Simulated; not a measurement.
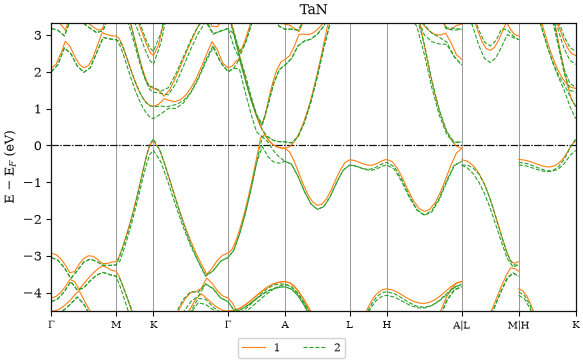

Band structures of TaN, space group P-6m2, 2 atoms in the cell, by two methods on the same cell. Each is counted from its own Fermi level.

Which curve is which? The methods: PBE+SOC, PBE.

1 is PBE; 2 is PBE+SOC. PBE gives a metal and PBE+SOC gives a metal. Spin-orbit coupling splits levels that are degenerate without it.

Settings. PBE: DFT PBE, scalar-relativistic, plane waves, PAW, no spin polarisation, 24×24×20 k mesh, 420 eV cutoff, Gaussian smearing of 0.1 eV. PBE+SOC: DFT PBE, spin-orbit coupling, plane waves, PAW, 24×24×20 k mesh, 420 eV cutoff.

Time and hardware: of two timed runs behind this, the shorter took 70 s of wall time and the longer 1.9 min, on one thread of Arm Neoverse V1. Shared hosts; development build.
